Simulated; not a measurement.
```
CELL_PARAMETERS angstrom
4.26368 0.00000 0.00000
0.00000 4.26368 0.00000
0.00000 0.00000 13.38097
ATOMIC_POSITIONS crystal
Ba 0.00000 0.00000 0.00000
Ba 0.50000 0.50000 0.50000
Mn 0.00000 0.50000 0.25000
Mn 0.50000 0.00000 0.75000
Mn 0.50000 0.00000 0.25000
Mn 0.00000 0.50000 0.75000
As 0.50000 0.50000 0.13808
As 0.00000 0.00000 0.63808
As 0.00000 0.00000 0.36192
As 0.50000 0.50000 0.86192
```

Space group I4/mmm; a cell that goes back to a database of computed crystals (as listed there, or changed since), not necessarily the ambient phase; not relaxed (largest force 0.6 eV/Å); computed pressure about −4 GPa in this cell; spin-polarised.

All numbers below come from DFT PBE, scalar-relativistic, plane waves, PAW.

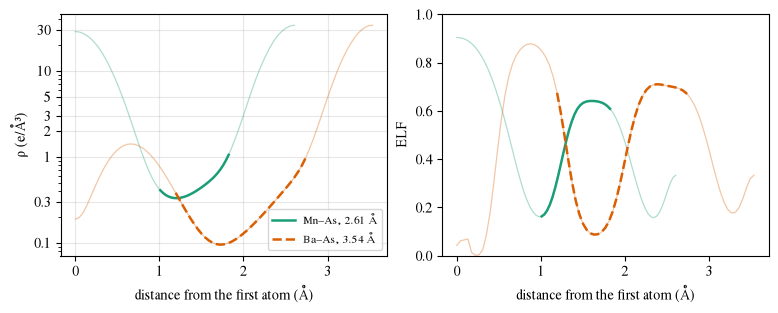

BaMn2As2. Valence electron density and ELF along straight lines between neighbouring atoms. Thin, pale parts lie inside the atomic spheres.

Core electrons are frozen (PAW), and the valence fields are smoothed inside the atomic spheres.

Compare the contacts.

Answer. Mn–As (2.61 Å): ρ is about 0.34 e/Å³ halfway; the ELF is about 0.50 at the midpoint.
Ba–As (3.54 Å): ρ is about 0.1 e/Å³ halfway; the ELF peaks at about 0.70 in the valence shell of As, 1.1 Å from its nucleus, and drops to about 0.10 between the two atoms (no shared electron pair shows on this line).

Cost: the PBE single point behind this (5 atoms in its input) took 2.8 min of wall time on one thread of Intel Xeon at 2.8 GHz (Skylake/Cascade Lake), with a peak memory of 1.3 GiB. Command: `dft run input.yaml --threads 1 --pin off --max-ram 2560MiB --backend cpu --events-out ev --progress --plain --runs-dir out`. The host was shared, so the time is rough. The program was a development build.
